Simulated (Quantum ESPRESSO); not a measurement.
**Sn: 7 runs along one coordinate**

System: Sn (2 atoms in the cell).
Method: Kohn-Sham DFT of a periodic cell, LDA, GBRV 1.5 LDA, no spin polarisation (Quantum ESPRESSO 7.5).

The 7 runs differ only in the geometry, by an even scaling of the cell at fixed fractional positions. The structure derives from a Materials Project entry.

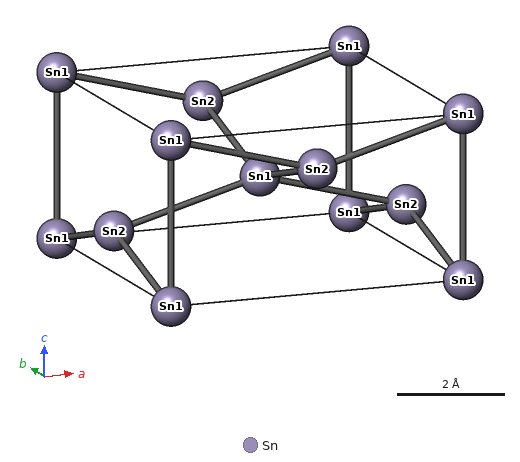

Figure 1. The structure of run 4 (ball-and-stick view of the cell 2 times as large as that of the calculation, set on its symmetry axes, seen slightly off an axis; atoms are numbered from 1 in the order of the input). An atom can appear more than once, as a periodic image.

### Input of run 4
```
&CONTROL
  calculation = 'scf'
  prefix = 'pwscf'
  outdir = './tmp'
  pseudo_dir = './pseudo'
  tprnfor = .true.
  tstress = .true.
  disk_io = 'nowf'
/
&SYSTEM
  ibrav = 0
  nat = 2
  ntyp = 1
  ecutwfc = 68
  ecutrho = 544
  nbnd = 21
  occupations = 'smearing'
  smearing = 'fd'
  degauss = 0.00367493
/
&ELECTRONS
  conv_thr = 4d-10
  electron_maxstep = 120
  mixing_beta = 0.5
/
ATOMIC_SPECIES
Sn   118.7100 sn_lda_v1.4.uspp.F.UPF
CELL_PARAMETERS angstrom
  -2.9401404553    2.9401404553    1.5993019889
   2.9401404553   -2.9401404553    1.5993019889
   2.9401404553    2.9401404553   -1.5993019889
ATOMIC_POSITIONS crystal
Sn     0.0000000000    0.0000000000    0.0000000000
Sn     0.7500000000    0.2500000000    0.5000000000
K_POINTS automatic
9 9 9 0 0 0
```

Command:
```bash
OMP_NUM_THREADS=1 mpirun -n 2 pw.x -nk 2 -in pw.in > pw.out
```

Run 5 differs from it as follows:
```diff
-  -2.9401404553    2.9401404553    1.5993019889
-   2.9401404553   -2.9401404553    1.5993019889
-   2.9401404553    2.9401404553   -1.5993019889
+  -2.9596121516    2.9596121516    1.6098937015
+   2.9596121516   -2.9596121516    1.6098937015
+   2.9596121516    2.9596121516   -1.6098937015
```

### Results, with one run withheld

```csv
run,volume per atom (Å³),"free energy per atom, from the lowest run given (meV)",pressure (GPa)
1,25.991,0.00,0.16
2,26.544,0.73,−1.07
3,27.097,5.46,−2.17
4,27.650,13.79,−3.14
5,28.203,?,?
6,28.756,39.65,−4.76
7,29.309,56.47,−5.44
```

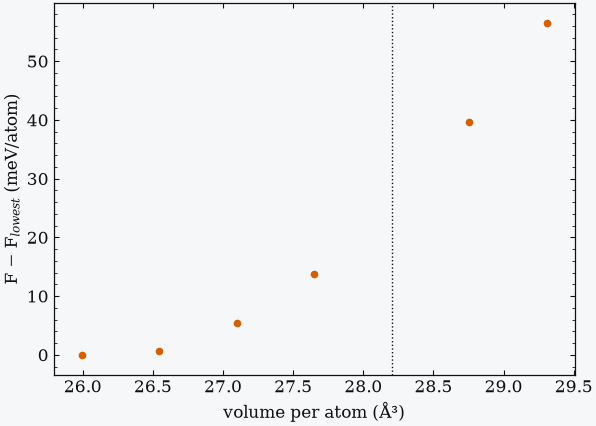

Figure 2. Free energy per atom of the runs given; the dotted line marks run 5.

Estimate the energy of run 5 from the others.

A cubic polynomial in V^(−2/3) (the Birch–Murnaghan form), fitted to the 6 runs given, misses them by at most 0.01 meV per atom. With x = V^(−2/3) − 0.10972 Å⁻², it reads F = 11.457 − 6256.8 x + 8.2772e+05 x² + 2.4663e+06 x³ (meV per atom). At run 5 it gives 25.31 meV per atom, and the run itself gives 25.33. The slope of the fit gives a pressure −dF/dV of −3.76 GPa there, and the run prints −4.00 GPa. The two needn't agree exactly: the fit is approximate, and the printed stress carries an error of its own. The fit has its minimum at 26.174 Å³ per atom, where V d²F/dV² gives 59.9 GPa. Cell shape and fractional positions are held, so this is the stiffness under even scaling; the relaxed bulk modulus wasn't computed.

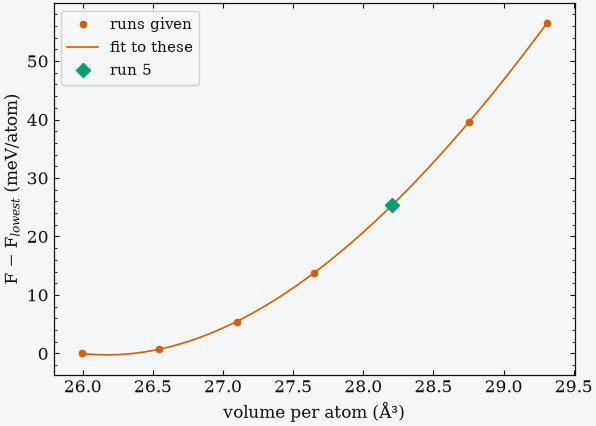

Figure 3. The fit and the withheld run.

### Some lines of the output (run 5)
```
[...]
     total energy              =    -317.27781154 Ry
     total energy              =    -317.79684597 Ry
     total energy              =    -317.80282878 Ry
     total energy              =    -317.80362029 Ry
     total energy              =    -317.80430904 Ry
     total energy              =    -317.80433759 Ry
     total energy              =    -317.80434735 Ry
     total energy              =    -317.80434777 Ry
     total energy              =    -317.80434780 Ry
     the Fermi energy is     9.8348 ev
!    total energy              =    -317.80434780 Ry
     The total energy is F=E-TS. E is the sum of the following terms:
     Computing stress (Cartesian axis) and pressure
          total   stress  (Ry/bohr**3)                   (kbar)     P=      -39.98
```

Cost: 7 timed runs behind this (LDA single point; inputs of 2 atoms) took 61 to 70 s of wall time each (median 63 s), on 2 MPI ranks of Arm Neoverse V2. The hosts were shared with other jobs, which can slow a run.
